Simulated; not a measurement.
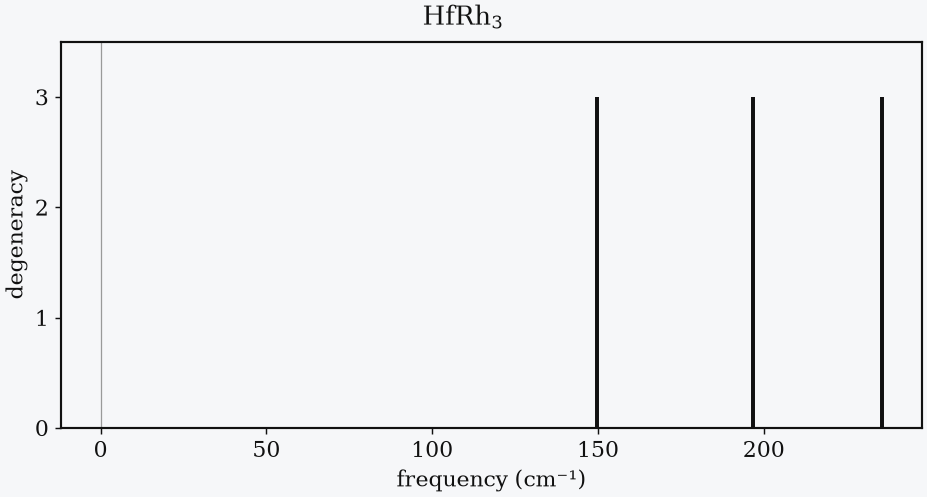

Plotted: zone-centre optical phonon frequencies (the three acoustic modes are left out) for HfRh₃, space group Pm-3m (No. 221).

Structure:
```
Hf Rh
1.0
     3.82152    0.00000    0.00000
     0.00000    3.82152    0.00000
     0.00000    0.00000    3.82152
Hf Rh
1 3
Direct
  0.00000 0.00000 0.00000
  0.00000 0.50000 0.50000
  0.50000 0.00000 0.50000
  0.50000 0.50000 0.00000
```

Calculation: harmonic phonon frequencies at the zone centre with atoms at rest in the given cell, without the long-range term of polar modes, the three translations left out, imaginary frequencies are negative; plane waves with PAW datasets, Γ-centred k mesh. Level: LDA, no spin polarisation.

| setting | value |
| --- | --- |
| wave cutoff | 420 eV |
| k mesh | 12×12×12 |
| occupations | Fermi–Dirac |
| smearing width | 0.15 eV |
| pressure | 10 GPa |
| phonon method | linear response |

This calculation gives: highest mode 235.8 cm⁻¹ and lowest optical mode 149.8 cm⁻¹.

Now the cell is expanded by 2.4 % in volume, to 14.29 Å³/atom, with shape and atoms relaxed (pressure 3 GPa against 10). Predict the effect.

The highest mode falls from 235.8 to 221.9 cm⁻¹ (−5.9 %) and the lowest optical mode falls from 149.8 to 141.6 cm⁻¹ (−5.5 %). The shift of the highest mode amounts to a Grüneisen parameter of 2.52.

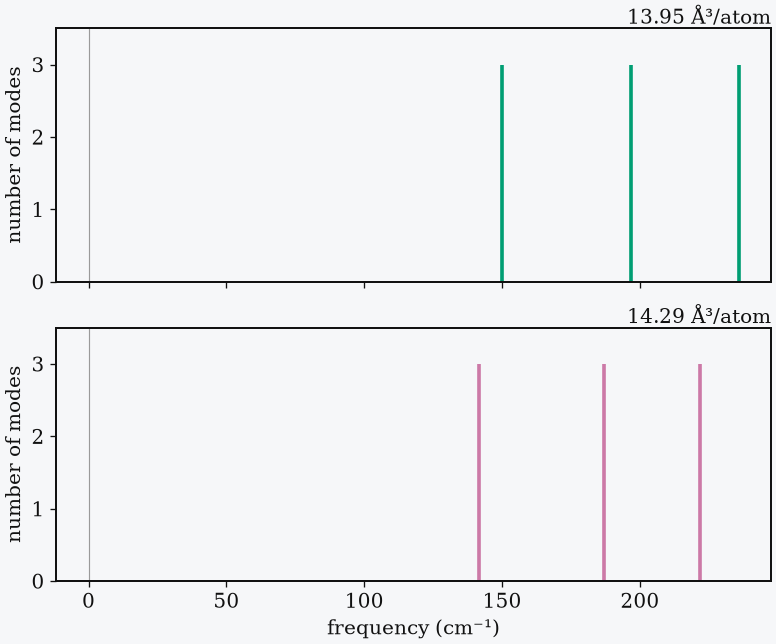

The two results together.

For both, limits of the calculation: metal sensitive to the k mesh.

Run times: of two timed runs behind this (LDA phonon), the shorter took 2.9 min of wall time and the longer 3.2 min, on one thread of AMD EPYC 9R45 (Zen 5). Launch command: `dft run input.yaml --threads 1 --pin off --max-ram 3072MiB --backend cpu --events-out ev --progress --plain --runs-dir out`. The hosts were shared with other jobs. The program was a development build.
